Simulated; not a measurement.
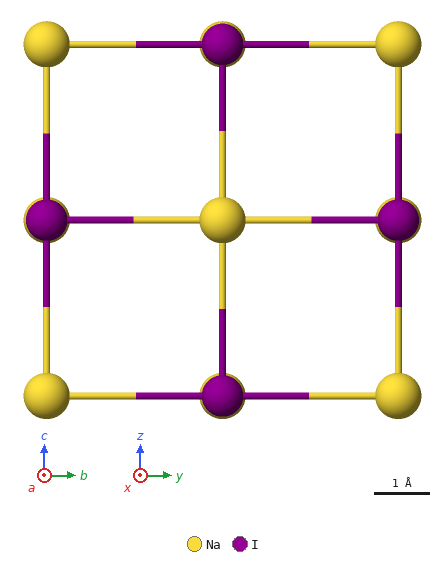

A scan of crystalline NaI (Fm-3m): the ratio of the cell's length along z to its lengths across, counted as 1 for the reference, is changed at fixed volume (a tetragonal or Bain path), with the atoms kept at their fractional coordinates. x, y and z are the Cartesian axes of the input. The picture shows the reference cell. A ball-and-stick model of the conventional cell (4 times the calculation's cell), seen along the a axis. Lengths and directions refer to the drawn axes.

Method: DFT r2SCAN, scalar-relativistic, plane waves, PAW. Set-up: plane-wave cutoff 500 eV; k-point mesh 8 × 8 × 8; occupations gaussian; smearing width 0.05 eV; no spin polarisation. Energies (free energies at the smearing named) are counted from the cell as listed in its source, which wasn't relaxed.

The input:
```yaml
crystal:
  lattice:
    - [0.0, 3.2364, 3.2364]
    - [3.2364, 0.0, 3.2364]
    - [3.2364, 3.2364, 0.0]
  atoms:
    - { symbol: Na, position: [0.0, 0.0, 0.0] }
    - { symbol: I, position: [0.5, 0.5, 0.5] }
basis:
  ecutwfc: 500
kpoints:
  mp_grid: { grid: [8, 8, 8] }
hamiltonian:
  xc: r2scan
scf:
  occupations: { method: gaussian, width: 0.05 }
output:
  forces: true
  stress: true
  eigenvalues: true
  write_density: true
  write_potential: true
  elf: true
  volumetric_format: npy
```

Run as
```bash
dft run input.yaml --threads 1 --pin off --max-ram 2560MiB --backend cpu --events-out ev --progress --plain --runs-dir out
```

> Predict the energy profile (the relative ratio: 0.650, 0.707, 0.780, 0.850, 0.920, 0.960, 1.000, 1.050, 1.100, 1.200, 1.300, 1.414, 1.500).

```tsv
axial ratio over its reference value	ΔE (meV/atom)
0.650	755
0.707	410
0.780	173
0.850	63
0.920	15
0.960	3
1.000	0
1.050	4
1.100	16
1.200	55
1.300	113
1.414	201
1.500	282
```

The lowest computed point lies at the relative ratio 1.00 (0 meV/atom). At the ends of the scan the energy is 755 meV/atom (0.65) and 282 meV/atom (1.50). The distortion takes the space group from Fm-3m to I4/mmm. At the relative ratio 1.50 the cell of the drawing goes a 6.473 → 5.655 Å, b 6.473 → 5.655 Å, c 6.473 → 8.482 Å.

The computed profile:

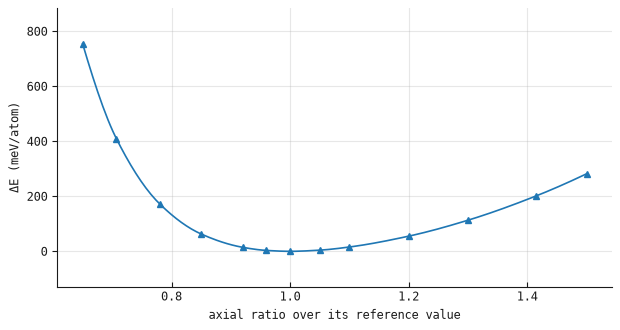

Time and hardware: 13 of the runs behind this (r2SCAN single point; inputs of 2 atoms) needed 8 to 13 s of wall time each (median 11 s), on one thread of Arm Neoverse V1. The hosts were shared with other jobs. The program was a development build.
